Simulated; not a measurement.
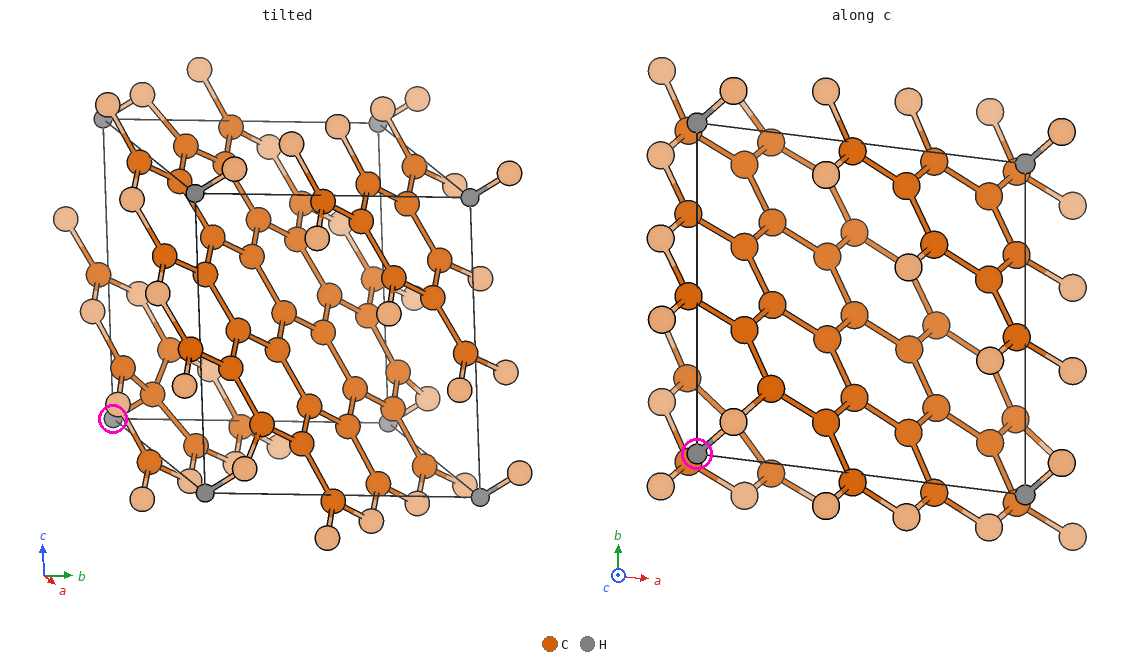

Crystal structure, ball-and-stick style, seen slightly off an axis and along the c axis. The parallelepiped is the simulation cell. The bonded neighbours beyond the faces are included, in fainter colours.

The cell is given by a = 6.613 Å, b = 6.619 Å, c = 6.619 Å, α = 96.28°, β = 96.34°, γ = 96.34°.

The composition is HC₃₂.

> Does the bonding give isolated units, chains, sheets or a framework?

The contacts within bonding distance build HC32 layers parallel to (111).

> Give the element and the coordination of the marked atom.

It is the only hydrogen atom in the cell, bonded to one C at about 1.1 Å.

The model was built from a structure listed in the Materials Project, repeated into a supercell with a point defect put in. Later steps of the study changed the cell or its atoms. The atoms were relaxed in a fixed cell with DFT PBE+D3(BJ), scalar-relativistic, plane waves, PAW.

Cost: a run of the PBE+D3(BJ) relaxation behind this (33 atoms in its input) took 69 s of wall time on 4 threads of Intel Xeon at 2.6 GHz (Ice Lake), with a peak memory of 0.93 GiB. The host was shared, and the program was a development build.
